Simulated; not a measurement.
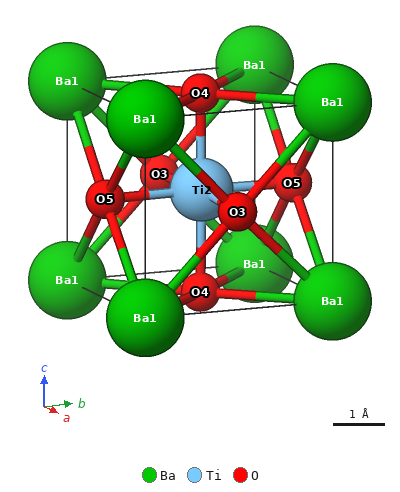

**Figure 1.** The structure as given in the input (ball-and-stick view of the cell of the calculation, seen slightly off an axis; atoms are numbered from 1 in the order of the input). An atom can appear more than once, as a periodic image.

## BaTiO$_{3}$: one change and its effect

System: BaTiO$_{3}$ (Amm2, 5 atoms in the cell).
Method of run A: DFT r2SCAN, scalar-relativistic, plane waves, PAW, no spin polarisation.

The structure derives from an entry of the Crystallography Open Database. Text and figures count atoms from 1; the logs count them from 0 in places.

### Input file, run A
```yaml
crystal:
  lattice:
    - [3.9841, 0.0, 0.0]
    - [0.0, 2.83705, 2.8458]
    - [0.0, -2.83705, 2.8458]
  atoms:
    - { symbol: Ba, position: [0.0, 0.0, 0.0] }
    - { symbol: Ti, position: [0.5, 0.5079, 0.5079] }
    - { symbol: O, position: [0.0, 0.4921, 0.4921] }
    - { symbol: O, position: [0.5, 0.50251, 0.99371] }
    - { symbol: O, position: [0.5, 0.99371, 0.50251] }
basis:
  ecutwfc: 500
kpoints:
  mp_grid: { grid: [8, 8, 8] }
hamiltonian:
  xc: r2scan
scf:
  occupations: { method: gaussian, width: 0.02 }
output:
  forces: true
  stress: true
  eigenvalues: true
relax:
  adjacent_minimum: "off"
  f_tol: 0.01
  max_steps: 60
  cell: { stress_tol: 0.05 }
```

Command:
```bash
dft run input.yaml --threads 1 --pin off --max-ram 2560MiB --backend cpu --events-out ev --progress --plain --runs-dir out
```

Hardware: 1 thread of Intel Xeon @ 2.50GHz (Skylake/Cascade Lake), 189 GiB of memory available, shared host.

### Output, shortened to warnings, some set-up lines, iterations and results (run A)
```
Basis set: ecut = 500 eV, 1639 PW (Γ), exchange–correlation on 120×120×120 points (64 copies of the dense FFT grid, shifted against one another)
Symmetry: 4 space group operations
k-points: 105 of 512 (time reversal used)
Initial density: superposition of atomic densities (neutral atoms: chi_scale 0, normalization atom), corrected by the library's trained network
[...]
SCF iter   1: F=—  HF=-10183.700139 eV  |F-HF|=—  |Δ(HF+E_count)|=         —  Δρ=2.18e-2  dr2=3.84e-1  dr2_τ=2.39e-1  ethr=1.77e-3  ⟨swp⟩=6.3  Hψ=13374  notcnv=0
SCF iter   2: F=—  HF=-10183.802828 eV  |F-HF|=—  |Δ(HF+E_count)|=   1.03e-1  Δρ=1.13e-2  dr2=5.11e-2  dr2_τ=2.10e-2  ethr=9.61e-4  ⟨swp⟩=3.3  Hψ=5784  notcnv=0  defer=105
SCF iter   3: F=—  HF=-10183.796024 eV  |F-HF|=—  |Δ(HF+E_count)|=   6.80e-3  Δρ=3.66e-3  dr2=5.84e-3  dr2_τ=4.26e-4  ethr=1.28e-4  ⟨swp⟩=2.1  Hψ=3902  notcnv=0  defer=105
SCF iter   4: F=—  HF=-10183.795239 eV  |F-HF|=—  |Δ(HF+E_count)|=   7.85e-4  Δρ=1.54e-3  dr2=1.08e-3  dr2_τ=1.69e-4  ethr=1.46e-5  ⟨swp⟩=2.0  Hψ=4605  notcnv=0  defer=105
SCF iter   5: F=—  HF=-10183.795083 eV  |F-HF|=—  |Δ(HF+E_count)|=   1.56e-4  Δρ=3.35e-4  dr2=5.58e-5  dr2_τ=4.39e-6  ethr=2.70e-6  ⟨swp⟩=2.8  Hψ=4038  notcnv=0  defer=105
[... 75 lines ...]
SCF iter   5: F=—  HF=-10183.835234 eV  |F-HF|=—  |Δ(HF+E_count)|=  1.58e-10  Δρ=6.09e-7  dr2=1.37e-10  dr2_τ=5.23e-11  ethr=1.62e-12  ⟨swp⟩=2.1  Hψ=4569  notcnv=0
SCF iter   6: F=—  HF=-10183.835234 eV  |F-HF|=—  |Δ(HF+E_count)|=  3.13e-10  Δρ=3.86e-7  dr2=9.15e-11  dr2_τ=1.19e-11  ethr=1.00e-12  ⟨swp⟩=4.6  Hψ=9447  notcnv=0
SCF iter   7: F=-10183.835234 eV  HF=-10183.835234 eV  |F-HF|=3.64e-12  |Δ(HF+E_count)|=  1.09e-11  Δρ=9.48e-8  dr2=2.26e-12  dr2_τ=9.74e-13  ethr=1.00e-12  ⟨swp⟩=3.3  …
SCF 10 converged in 7 iterations: F = -10183.835234 eV  dr2 = 2.26e-12
relax step  10: F+E_penalty+E_count = -10183.83523364 eV  Δ(F+E_penalty+E_count) = -3.449e-4 eV  max|allowed force component| = 8.116e-3 eV/Å  Δτ_max = 0.0000 Å  P = -0.015 …
basis re-selected at this cell: Δ(F+E_penalty+E_count) = -3.449e-4 eV, ΔP = +0.003 GPa vs the last step (what re-selecting the basis moved, of the pressure what is left beyond the Pulay correction that the steps carried, after the strain that the cell walked since its last selection, with what the …
SCF converged after 7 iterations
Free energy (F): -10183.835234 eV
Harris-Foulkes:  -10183.835234 eV  (|F-HF|=3.64e-12)
Internal energy: -10183.835234 eV  (E = F + TS)
E sigma→0 (E₀):  -10183.835234 eV
Fermi energy:    11.104714 eV
--- Per-component energies (eV) ---
  E_band       = -181.687679
  E_kinetic    = 974.132983
  E_local      = -2139.042463  (includes V_loc(G=0)·N_el)
  E_nonlocal   = 199.820054
  E_hartree    = 836.098440
  E_xc         = -475.251367
  E_vxc        = -604.271455  (∫ρ·V_xc dr)
  E_paw        = -6785.286230  (= ΣΔE_a)
  E_vpaw       = -321.386410  (= ΣTr[D̂ρ^β])
  E_aug_tail   = 0.003128  (compensation charges beyond the density's cutoff)
  E_vtau       = 36.859638  (kinetic-family band-sum trace: ∫τ·v_τ [+ j·A + Jᵃ·Aᵃ] dr)
  E_ewald      = -2794.030913
  E_core_change = -0.278864  (= ΣΔE_core)
  E_smearing   = -0.000000  (= −TS)
  E_closure    = 0.000000  (closes the sum)
  Σ components = -10183.835234   (vs F -10183.835234, Δ=0.00e0)
--- Forces (eV/Å), atoms counted from 1 ---
  atom   1  Ba     0.00000000    -0.00000000    -0.00530938
  atom   2  Ti    -0.00000000     0.00000000     0.00813882
  atom   3  O      0.00000000     0.00000000    -0.00219822
  atom   4  O      0.00000000    -0.00265045    -0.00025886
  atom   5  O     -0.00000000     0.00265045    -0.00025886
  max |Σ_I F_I| component: 1.13e-4 eV/Å
--- Stress (GPa, compression-positive) ---
       -0.012218       0.000000       0.000000
        0.000000      -0.023598      -0.000000
        0.000000      -0.000000      -0.010101
  P = ⅓ Tr σ = -0.0153 GPa (-0.153 kbar)
--- Relaxed structure (9 steps of the walk, 9 accepted, 1 SCFs on fresh bases) ---
  F+E_penalty+E_count = -10183.83523364 eV   max|allowed force component| = 8.116e-3 eV/Å   (the final SCF, on the basis selected at the relaxed cell)
  cell:  # Å, volume = 65.1192 Å³
    - [3.9634101709192096, -1.6517803480915583e-18, -1.055854049535126e-18]
    - [-1.9304065888708163e-18, 2.8582389199353933, 2.874164717172417]
[...]
```

The input of run B differs as follows (lines with − go, lines with + come):
```diff
-  mp_grid: { grid: [8, 8, 8] }
+  mp_grid: { grid: [2, 2, 2] }
```

How does run B compare with run A?

The free energy of run B is 33.8 meV per atom higher, which measures how much it depends on this numerical setting. The gap on the mesh goes from 2.66 to 3.40 eV. The volume per atom goes from 13.02 to 13.64 Å³. The SCF takes 88 iterations over all geometry steps against 65. The irreducible k-points go from 105 to 6. On the same kind of shared host run B took about 0.13 times as long.

### Output, shortened to warnings, some set-up lines, iterations and results (run B)
```
Basis set: ecut = 500 eV, 1639 PW (Γ), exchange–correlation on 120×120×120 points (64 copies of the dense FFT grid, shifted against one another)
Symmetry: 4 space group operations
k-points: 6 of 8
Initial density: superposition of atomic densities (neutral atoms: chi_scale 0, normalization atom), corrected by the library's trained network
[...]
SCF iter   1: F=—  HF=-10183.113247 eV  |F-HF|=—  |Δ(HF+E_count)|=         —  Δρ=3.25e-2  dr2=8.61e-1  dr2_τ=3.05e-1  ethr=1.77e-3  ⟨swp⟩=6.8  Hψ=766  notcnv=0
SCF iter   2: F=—  HF=-10183.119720 eV  |F-HF|=—  |Δ(HF+E_count)|=   6.47e-3  Δρ=1.47e-2  dr2=7.62e-2  dr2_τ=4.16e-2  ethr=1.77e-3  ⟨swp⟩=3.0  Hψ=311  notcnv=0  defer=6
SCF iter   3: F=—  HF=-10183.110704 eV  |F-HF|=—  |Δ(HF+E_count)|=   9.02e-3  Δρ=4.64e-3  dr2=8.73e-3  dr2_τ=6.79e-4  ethr=1.91e-4  ⟨swp⟩=2.2  Hψ=237  notcnv=0  defer=6
SCF iter   4: F=—  HF=-10183.110341 eV  |F-HF|=—  |Δ(HF+E_count)|=   3.63e-4  Δρ=1.76e-3  dr2=1.46e-3  dr2_τ=2.07e-4  ethr=2.18e-5  ⟨swp⟩=2.5  Hψ=255  notcnv=0  defer=6
SCF iter   5: F=—  HF=-10183.110160 eV  |F-HF|=—  |Δ(HF+E_count)|=   1.81e-4  Δρ=2.91e-4  dr2=3.77e-5  dr2_τ=3.27e-6  ethr=3.66e-6  ⟨swp⟩=2.2  Hψ=227  notcnv=0  defer=6
[... 102 lines ...]
SCF iter   5: F=—  HF=-10183.666153 eV  |F-HF|=—  |Δ(HF+E_count)|=  9.11e-10  Δρ=1.30e-6  dr2=9.77e-10  dr2_τ=1.72e-10  ethr=9.96e-12  ⟨swp⟩=2.0  Hψ=220  notcnv=0
SCF iter   6: F=—  HF=-10183.666153 eV  |F-HF|=—  |Δ(HF+E_count)|=  2.06e-10  Δρ=6.26e-7  dr2=1.75e-10  dr2_τ=4.95e-11  ethr=2.44e-12  ⟨swp⟩=1.2  Hψ=152  notcnv=0
SCF iter   7: F=-10183.666153 eV  HF=-10183.666153 eV  |F-HF|=7.28e-12  |Δ(HF+E_count)|=  2.15e-10  Δρ=2.08e-7  dr2=2.37e-11  dr2_τ=5.35e-12  ethr=1.00e-12  ⟨swp⟩=4.7  Hψ=549 …
SCF 12 converged in 7 iterations: F = -10183.666153 eV  dr2 = 2.37e-11
relax step  12: F+E_penalty+E_count = -10183.66615294 eV  Δ(F+E_penalty+E_count) = -1.694e-3 eV  max|allowed force component| = 1.208e-3 eV/Å  Δτ_max = 0.0000 Å  P = +0.016 …
basis re-selected at this cell: Δ(F+E_penalty+E_count) = -1.694e-3 eV, ΔP = +0.016 GPa vs the last step (what re-selecting the basis moved, of the pressure what is left beyond the Pulay correction that the steps carried, after the strain that the cell walked since its last selection, with what the …
SCF converged after 7 iterations
Free energy (F): -10183.666153 eV
Harris-Foulkes:  -10183.666153 eV  (|F-HF|=7.28e-12)
Internal energy: -10183.666153 eV  (E = F + TS)
E sigma→0 (E₀):  -10183.666153 eV
Fermi energy:    10.812568 eV
--- Per-component energies (eV) ---
  E_band       = -205.300165
  E_kinetic    = 974.069835
  E_local      = -2246.931842  (includes V_loc(G=0)·N_el)
  E_nonlocal   = 200.570198
  E_hartree    = 878.018225
  E_xc         = -474.645549
  E_vxc        = -603.759703  (∫ρ·V_xc dr)
  E_paw        = -6785.892342  (= ΣΔE_a)
  E_vpaw       = -322.398114  (= ΣTr[D̂ρ^β])
  E_aug_tail   = 0.003227  (compensation charges beyond the density's cutoff)
  E_vtau       = 37.109738  (kinetic-family band-sum trace: ∫τ·v_τ [+ j·A + Jᵃ·Aᵃ] dr)
  E_ewald      = -2728.579040
  E_core_change = -0.278864  (= ΣΔE_core)
  E_smearing   = -0.000000  (= −TS)
  E_closure    = 0.000000  (closes the sum)
  Σ components = -10183.666153   (vs F -10183.666153, Δ=0.00e0)
--- Forces (eV/Å), atoms counted from 1 ---
  atom   1  Ba     0.00000000    -0.00000000    -0.00012377
  atom   2  Ti     0.00000000    -0.00000000     0.00122485
  atom   3  O      0.00000000    -0.00000000     0.00012848
  atom   4  O      0.00000000     0.00056188    -0.00057307
  atom   5  O      0.00000000    -0.00056188    -0.00057307
  max |Σ_I F_I| component: 8.34e-5 eV/Å
--- Stress (GPa, compression-positive) ---
        0.004954       0.000000      -0.000000
        0.000000       0.023726      -0.000000
       -0.000000      -0.000000       0.020545
  P = ⅓ Tr σ = 0.0164 GPa (0.164 kbar)
--- Relaxed structure (11 steps of the walk, 10 accepted, 1 SCFs on fresh bases) ---
  F+E_penalty+E_count = -10183.66615294 eV   max|allowed force component| = 1.208e-3 eV/Å   (the final SCF, on the basis selected at the relaxed cell)
[...]
```

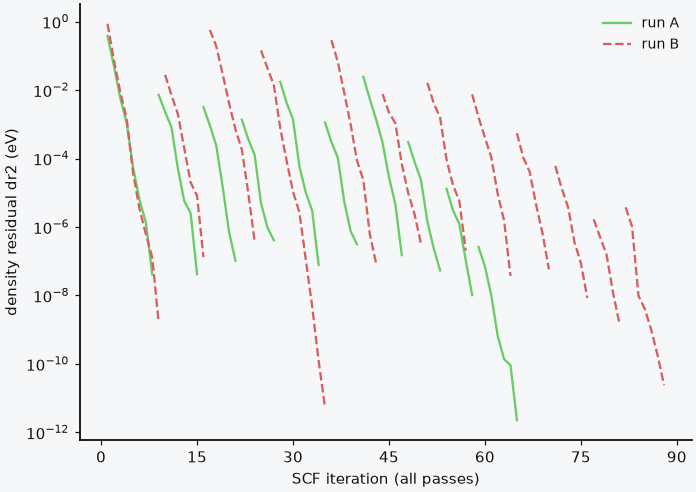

**Figure 2.** Convergence of the two runs: density residual dr2 against the SCF iteration. A break in a curve parts two SCF passes. Run A takes 65 iterations in all, and run B takes 88.

### The two runs side by side

| quantity | run A | run B |
| --- | --- | --- |
| outcome | converged | converged |
| free energy per atom (eV) | −2036.7670 | −2036.7332 |
| gap on the mesh (eV) | 2.66 | 3.40 |
| pressure (GPa) | −0.02 | 0.02 |
| volume per atom (Å³) | 13.02 | 13.64 |
| largest force (eV/Å) | 0.008 | 0.001 |
| SCF iterations | 65 | 88 |
| irreducible k-points | 105 | 6 |
| wall time (shared host) | 11 min | 83 s |

For run B: The mesh needn't hold the band edges, so the true gap of this method can differ. The k-point mesh may be coarse for a cell of this size, so the results may not be converged.
